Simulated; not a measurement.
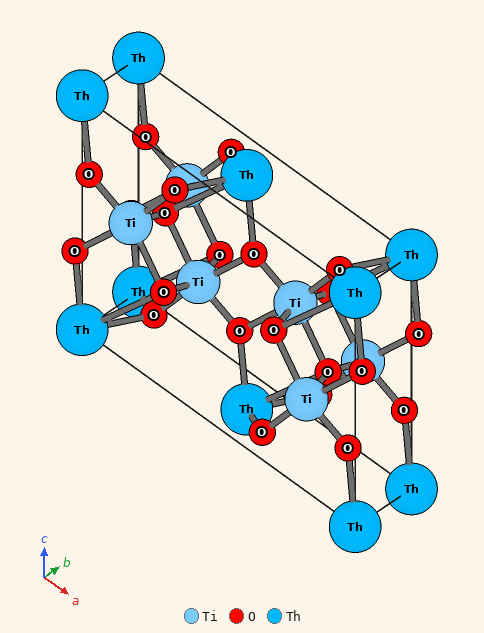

View slightly off an axis, drawn as a ball-and-stick model. The conventional unit cell is drawn as a box.

Cell parameters: a = 9.86 Å, b = 3.84 Å, c = 7.06 Å, α = 90.00°, β = 118.84°, γ = 90.00°.

The composition is ThTi2O6.

Question: Lattice type?

Answer: Base-centred monoclinic.

Question: Name the space group.

Answer: C2/m (No. 12), with Ti on 4i, O on 4i, Th on 2a, O on 4i and O on 4i.

Note that this is a structure as deposited in the Crystallography Open Database, scaled to 101.0 % of the listed volume, and that it hasn't been relaxed. It went into a calculation with the program.

At this level of theory the cell isn't at rest (force components up to 1.3 eV/Å), so its distances can differ from those at equilibrium, the more so the softer the solid.

Timing: the run behind this (9 atoms in its input) needed 28 s (wall time) on 2 threads (processor not recorded). The program was a development build.
